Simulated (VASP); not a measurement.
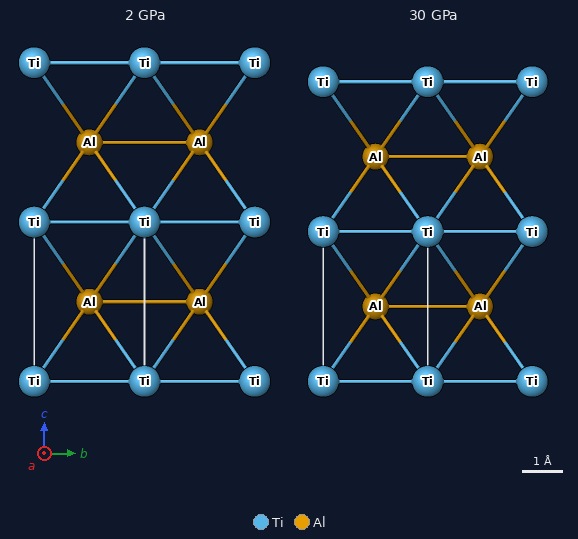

A crystal of TiAl (set up in P4/mmm), relaxed (cell and atoms) at several target pressures. The picture shows the first and the last member. Style: ball-and-stick. Shown: the cell of the calculation, repeated 1 × 2 × 2 with one cell outlined, along the a axis.

Computed with VASP 6.6.1: PBE, VASP PAW PBE potentials, recommended. Settings: plane-wave cutoff 600 eV; k-point mesh 9 × 9 × 7; occupations fermi-dirac; smearing width 0.05 eV; no spin polarisation.

| pressure (GPa) | volume (Å³/atom) | a (Å) | c (Å) |
| --- | --- | --- | --- |
| 2 | 15.971 | 2.807 | 4.054 |
| 5 | 15.591 | 2.785 | 4.021 |
| 10 | ? | ? | ? |
| 20 | 14.180 | 2.701 | 3.888 |
| 30 | 13.487 | 2.660 | 3.813 |

Estimate the missing row from the others, and compare with the calculation.

Answer. A parabola through three neighbouring rows (2, 5, 20) gives, with Lagrange weights, (−0.9259)(15.971) + (1.7778)(15.591) + (0.1481)(14.180) = 15.030 Å³/atom. The calculation gives 15.048 Å³/atom (a = 2.753 Å, c = 3.970 Å). The estimate is 0.018 Å³/atom too low. From the first member to the last: Al–Ti 2.837 → 2.678 Å, Ti–Ti 2.807 → 2.660 Å, Al–Al 2.807 → 2.660 Å.

The whole series:

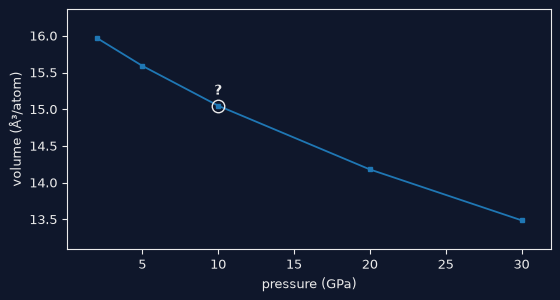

Timing: 5 timed runs behind this (PBE cell relaxation; inputs of 2 atoms) took 87 s to 1.8 min of wall time each (median 96 s), on one MPI rank of Intel Xeon Platinum 8559C (Emerald Rapids). Launch command: `mpirun -np 1 vasp_std > vasp.out`. The hosts were shared, so the times are rough.
